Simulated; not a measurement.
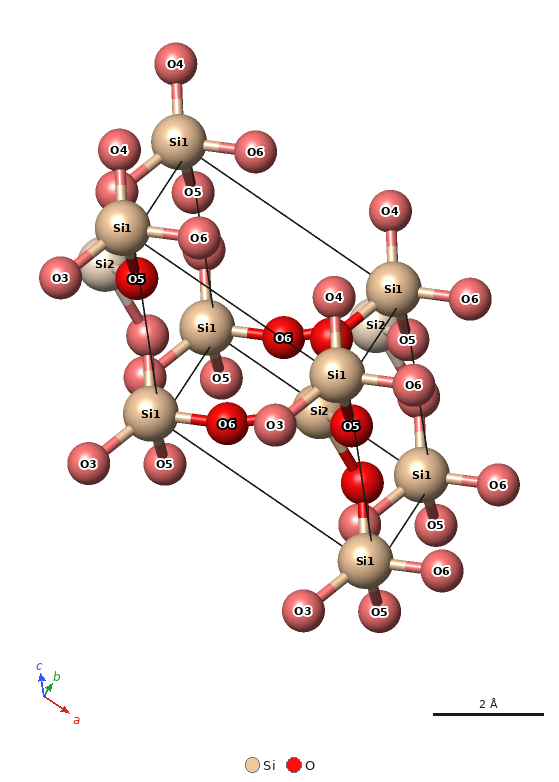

**Figure 1.** The structure as given in the input (ball-and-stick view of the cell of the calculation, set on other vectors, seen slightly off an axis; neighbours outside the cell are drawn fainter; atoms are numbered from 1 in the order of the input). An atom can appear more than once, as a periodic image. Near neighbours in the periodic cell (some may lie outside the picture): Si has 4 O at 1.39 to 2.01 Å; O has 2 Si at 1.39 to 2.01 Å.

## Mending a geometry relaxation on SiO$_{2}$

System: SiO$_{2}$ (P1, 6 atoms in the cell).
Method of the first run: DFT LDA, scalar-relativistic, plane waves, PAW, no spin polarisation.

The structure derives from an entry of the Crystallography Open Database. The run did not end well. Text and figures count atoms from 1; the logs count them from 0 in places.

### Input, the first run
```yaml
crystal:
  lattice:
    - [-2.37405, 2.37405, 3.744]
    - [2.37405, -2.37405, 3.744]
    - [2.37405, 2.37405, -3.744]
  atoms:
    - { symbol: Si, position: [0.0631983414, -0.0280787567, 0.0075990068] }
    - { symbol: Si, position: [0.7884318319, 0.2446799056, 0.4990324097] }
    - { symbol: O, position: [1.0096355133, 0.6121395703, 0.8803777446] }
    - { symbol: O, position: [0.3663230603, 0.2477933503, 0.3383947762] }
    - { symbol: O, position: [0.7372208091, 0.0926166805, 0.1383262668] }
    - { symbol: O, position: [0.9022219479, 0.0405006605, 0.7109561984] }
basis:
  ecutwfc: 420
kpoints:
  mp_grid: { grid: [6, 6, 6] }
hamiltonian:
  xc: lda
scf:
  occupations: { method: gaussian, width: 0.02 }
output:
  forces: true
  stress: true
  eigenvalues: true
relax:
  adjacent_minimum: "off"
  f_tol: 0.005
  max_steps: 3
  cell: { stress_tol: 0.05 }
```

Command:
```bash
dft run input.yaml --threads 1 --pin off --max-ram 2560MiB --backend cpu --events-out ev --progress --plain --runs-dir out
```

Hardware: 1 thread of Intel Xeon @ 2.90GHz (Ice Lake), 192 GiB of memory available, shared host.

### Output, shortened to warnings, some set-up lines, iterations and results (the first run)
```
Error: variable-cell relaxation did not converge after 3 steps: max|allowed force component| = 1.52e0 eV/Å (threshold 5.0e-3), largest principal stress residual = 4.58e0 GPa on the free part of the cell (threshold 5.0e-2). Raise `relax.max_steps` over both its present limit and 3, loosen the thresholds, or start from a cell closer to the target (`relax.cell.p_target` or …
Basis set: ecut = 420 eV, 1637 PW (Γ)
Symmetry: 1 space group operations
k-points: 112 of 216 (time reversal used)
Initial density: superposition of atomic densities (neutral atoms: chi_scale 0, normalization atom), corrected by the library's trained network
[...]
SCF iter   1: F=—  HF=-3441.445726 eV  |F-HF|=—  |Δ(HF+E_count)|=         —  Δρ=1.26e-2  dr2=1.17e-1  ethr=1.77e-3  ⟨swp⟩=7.3  Hψ=15015  notcnv=0  defer=3
SCF iter   2: F=—  HF=-3441.418004 eV  |F-HF|=—  |Δ(HF+E_count)|=   2.77e-2  Δρ=6.10e-3  dr2=1.58e-2  ethr=3.65e-4  ⟨swp⟩=2.0  Hψ=5195  notcnv=0  defer=156
SCF iter   3: F=—  HF=-3441.412828 eV  |F-HF|=—  |Δ(HF+E_count)|=   5.18e-3  Δρ=1.60e-3  dr2=8.27e-4  ethr=4.95e-5  ⟨swp⟩=2.0  Hψ=4187  notcnv=0  defer=156
SCF iter   4: F=—  HF=-3441.412695 eV  |F-HF|=—  |Δ(HF+E_count)|=   1.33e-4  Δρ=7.54e-4  dr2=3.87e-4  ethr=2.59e-6  ⟨swp⟩=2.0  Hψ=4104  notcnv=0  defer=156
SCF iter   5: F=—  HF=-3441.412589 eV  |F-HF|=—  |Δ(HF+E_count)|=   1.06e-4  Δρ=8.38e-5  dr2=3.03e-6  ethr=1.21e-6  ⟨swp⟩=2.0  Hψ=3630  notcnv=0  defer=156
[... 21 lines ...]
SCF iter   9: F=—  HF=-3445.155729 eV  |F-HF|=—  |Δ(HF+E_count)|=   1.35e-9  Δρ=2.23e-6  dr2=3.05e-9  ethr=6.80e-11  ⟨swp⟩=2.0  Hψ=3861  notcnv=0  defer=1
SCF iter  10: F=—  HF=-3445.155729 eV  |F-HF|=—  |Δ(HF+E_count)|=  6.93e-10  Δρ=6.67e-7  dr2=1.39e-10  ethr=9.55e-12  ⟨swp⟩=2.0  Hψ=3709  notcnv=0  defer=1
SCF iter  11: F=-3445.155729 eV  HF=-3445.155729 eV  |F-HF|=9.09e-13  |Δ(HF+E_count)|=  7.28e-12  Δρ=1.76e-7  dr2=7.89e-12  ethr=1.00e-12  ⟨swp⟩=4.5  Hψ=8482  notcnv=0
SCF 3 converged in 11 iterations: F = -3445.155729 eV  dr2 = 7.89e-12
relax step   3: F+E_penalty+E_count = -3445.15572892 eV  Δ(F+E_penalty+E_count) = -1.792e0 eV  max|allowed force component| = 1.523e0 eV/Å  Δτ_max = 0.2000 Å  P = +3.144 GPa  …
Step failed. What follows is not a result of the run: it is the report of the last solve that finished, which converged after 11 SCF iterations.
Free energy (F): -3445.155729 eV
Harris-Foulkes:  -3445.155729 eV  (|F-HF|=9.09e-13)
Internal energy: -3445.155729 eV  (E = F + TS)
E sigma→0 (E₀):  -3445.155729 eV
Fermi energy:    3.579508 eV
--- Per-component energies (eV) ---
  E_band       = -194.229284
  E_kinetic    = 804.732612
  E_local      = -2357.829437  (includes V_loc(G=0)·N_el)
  E_nonlocal   = 251.837436
  E_hartree    = 868.774367
  E_xc         = -402.350637
  E_vxc        = -470.895276  (∫ρ·V_xc dr)
  E_paw        = -1566.669380  (= ΣΔE_a)
  E_vpaw       = -159.633873  (= ΣTr[D̂ρ^β])
  E_aug_tail   = 0.010534  (compensation charges beyond the density's cutoff)
  E_ewald      = -1044.217571
  E_core_change = 0.556347  (= ΣΔE_core)
  E_smearing   = -0.000000  (= −TS)
  E_closure    = 0.000000  (closes the sum)
  Σ components = -3445.155729   (vs F -3445.155729, Δ=0.00e0)
--- Forces (eV/Å), atoms counted from 1 ---
  atom   1  Si     0.86702440    -0.59468549    -0.62871292
  atom   2  Si     1.35742782     0.04965115    -1.52269063
  atom   3  O     -0.52066464     0.30331535     0.61657520
  atom   4  O     -0.08949848     0.85529744     0.32295294
  atom   5  O     -0.72546271     0.06265649     0.79586761
  atom   6  O     -0.88882656    -0.67623148     0.41600624
  max |Σ_I F_I| component: 3.46e-6 eV/Å
--- Stress (GPa, compression-positive) ---
        2.848453       1.269947      -0.272971
        1.269947       2.231753       0.063556
       -0.272971       0.063556       2.195200
  P = ⅓ Tr σ = 2.4251 GPa (24.251 kbar)
End of that report.
Error: variable-cell relaxation did not converge after 3 steps: max|allowed force component| = 1.52e0 eV/Å (threshold 5.0e-3), largest principal stress residual = 4.58e0 GPa on the free part of the cell (threshold 5.0e-2). Raise `relax.max_steps` over both its present limit and 3, loosen the …
```

Question: What went wrong, and how is the input to be mended?

Answer: The run did not converge: “variable-cell relaxation did not converge after 3 steps: max|allowed force component| = 1.52e0 eV/Å (threshold 5.0e-3), largest principal stress residual = 4.58e0 GPa on the free part of the cell (threshold 5.0e-2). Raise `relax.max_steps` over both its present limit and 3, loosen the thresholds, or start from a cell closer to the target (`relax.cell.p_target` or `relax.cell.sigma_target`) …” Its last values aren't those of a finished run.

A run of the same system that converges differs from this input as follows (lines with − go, lines with + come):
```diff
-  max_steps: 3
+  max_steps: 100
```

### Output, shortened to warnings, some set-up lines, iterations and results (the second run)
```
Basis set: ecut = 420 eV, 1637 PW (Γ)
Symmetry: 1 space group operations
k-points: 112 of 216 (time reversal used)
Initial density: superposition of atomic densities (neutral atoms: chi_scale 0, normalization atom), corrected by the library's trained network
[...]
SCF iter   1: F=—  HF=-3441.445726 eV  |F-HF|=—  |Δ(HF+E_count)|=         —  Δρ=1.26e-2  dr2=1.17e-1  ethr=1.77e-3  ⟨swp⟩=7.3  Hψ=15015  notcnv=0  defer=3
SCF iter   2: F=—  HF=-3441.418004 eV  |F-HF|=—  |Δ(HF+E_count)|=   2.77e-2  Δρ=6.10e-3  dr2=1.58e-2  ethr=3.65e-4  ⟨swp⟩=2.0  Hψ=5195  notcnv=0  defer=156
SCF iter   3: F=—  HF=-3441.412828 eV  |F-HF|=—  |Δ(HF+E_count)|=   5.18e-3  Δρ=1.60e-3  dr2=8.27e-4  ethr=4.95e-5  ⟨swp⟩=2.0  Hψ=4187  notcnv=0  defer=156
SCF iter   4: F=—  HF=-3441.412695 eV  |F-HF|=—  |Δ(HF+E_count)|=   1.33e-4  Δρ=7.54e-4  dr2=3.87e-4  ethr=2.59e-6  ⟨swp⟩=2.0  Hψ=4104  notcnv=0  defer=156
SCF iter   5: F=—  HF=-3441.412589 eV  |F-HF|=—  |Δ(HF+E_count)|=   1.06e-4  Δρ=8.38e-5  dr2=3.03e-6  ethr=1.21e-6  ⟨swp⟩=2.0  Hψ=3630  notcnv=0  defer=156
[... 103 lines ...]
SCF iter   3: F=—  HF=-3445.373554 eV  |F-HF|=—  |Δ(HF+E_count)|=   8.16e-8  Δρ=4.32e-6  dr2=6.91e-9  ethr=7.68e-11  ⟨swp⟩=2.0  Hψ=3703  notcnv=0
SCF iter   4: F=—  HF=-3445.373554 eV  |F-HF|=—  |Δ(HF+E_count)|=  8.79e-10  Δρ=6.10e-7  dr2=1.30e-10  ethr=2.16e-11  ⟨swp⟩=2.0  Hψ=3915  notcnv=0
SCF iter   5: F=-3445.373554 eV  HF=-3445.373554 eV  |F-HF|=3.64e-12  |Δ(HF+E_count)|=  2.55e-11  Δρ=2.12e-7  dr2=1.42e-11  ethr=1.00e-12  ⟨swp⟩=5.2  Hψ=9110  notcnv=0
SCF 14 converged in 5 iterations: F = -3445.373554 eV  dr2 = 1.42e-11
relax step  14: F+E_penalty+E_count = -3445.37355356 eV  Δ(F+E_penalty+E_count) = -9.004e-4 eV  max|allowed force component| = 6.713e-4 eV/Å  Δτ_max = 0.0000 Å  P = +0.006 …
basis re-selected at this cell: Δ(F+E_penalty+E_count) = -9.004e-4 eV, ΔP = +0.003 GPa vs the last step (what re-selecting the basis moved, of the pressure what is left beyond the Pulay correction that the steps carried, after the strain that the cell walked since its last selection, with what the …
SCF converged after 5 iterations
Free energy (F): -3445.373554 eV
Harris-Foulkes:  -3445.373554 eV  (|F-HF|=3.64e-12)
Internal energy: -3445.373554 eV  (E = F + TS)
E sigma→0 (E₀):  -3445.373554 eV
Fermi energy:    3.444268 eV
--- Per-component energies (eV) ---
  E_band       = -194.489315
  E_kinetic    = 801.539990
  E_local      = -2328.943702  (includes V_loc(G=0)·N_el)
  E_nonlocal   = 251.305486
  E_hartree    = 855.325461
  E_xc         = -401.539711
  E_vxc        = -469.884171  (∫ρ·V_xc dr)
  E_paw        = -1566.240766  (= ΣΔE_a)
  E_vpaw       = -159.168519  (= ΣTr[D̂ρ^β])
  E_aug_tail   = 0.010654  (compensation charges beyond the density's cutoff)
  E_ewald      = -1057.387314
  E_core_change = 0.556347  (= ΣΔE_core)
  E_smearing   = -0.000000  (= −TS)
  E_closure    = 0.000000  (closes the sum)
  Σ components = -3445.373554   (vs F -3445.373554, Δ=0.00e0)
--- Forces (eV/Å), atoms counted from 1 ---
  atom   1  Si     0.00005882     0.00008703     0.00004623
  atom   2  Si     0.00004632    -0.00010151    -0.00005263
  atom   3  O     -0.00011252    -0.00060111     0.00004609
  atom   4  O     -0.00053087     0.00000688     0.00001692
  atom   5  O     -0.00013311     0.00062172    -0.00004136
  atom   6  O      0.00067131    -0.00001287    -0.00001526
  max |Σ_I F_I| component: 1.36e-7 eV/Å
--- Stress (GPa, compression-positive) ---
        0.019809      -0.000034      -0.000026
       -0.000034       0.018761       0.000397
       -0.000026       0.000397      -0.019460
  P = ⅓ Tr σ = 0.0064 GPa (0.064 kbar)
--- Relaxed structure (11 steps of the walk, 11 accepted, 3 SCFs on fresh bases) ---
  F+E_penalty+E_count = -3445.37355356 eV   max|allowed force component| = 6.713e-4 eV/Å   (the final SCF, on the basis selected at the relaxed cell)
  cell:  # Å, volume = 88.3249 Å³
    - [-2.4617853256865327, 2.46195079533638, 3.643472657778102]
    - [2.4618412994059415, -2.4617120377561448, 3.6433567555278894]
    - [2.4617907624605353, 2.4617174745301473, -3.6433212628973974]
  atoms:
[...]
```

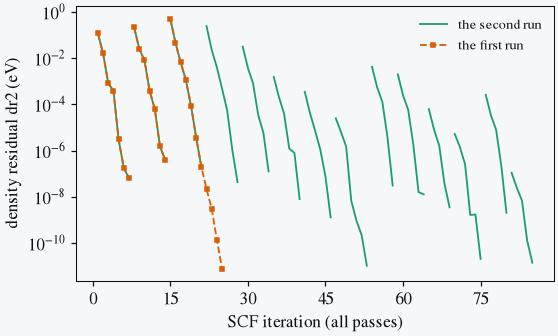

**Figure 2.** Convergence of the two runs: density residual dr2 against the SCF iteration. A break in a curve parts two SCF passes. The second run takes 85 iterations in all, and the first run stops after 25.

### The two runs side by side

| quantity | the first run | the second run |
| --- | --- | --- |
| outcome | not converged | converged |
| free energy per atom (eV) | – | −574.2289 |
| gap on the mesh (eV) | – | 5.77 |
| pressure (GPa) | – | 0.01 |
| volume per atom (Å³) | – | 14.72 |
| largest force (eV/Å) | – | 0.001 |
| SCF iterations | – | 85 |
| irreducible k-points | – | 112 |
| wall time (shared host) | 68 s | 4.8 min |
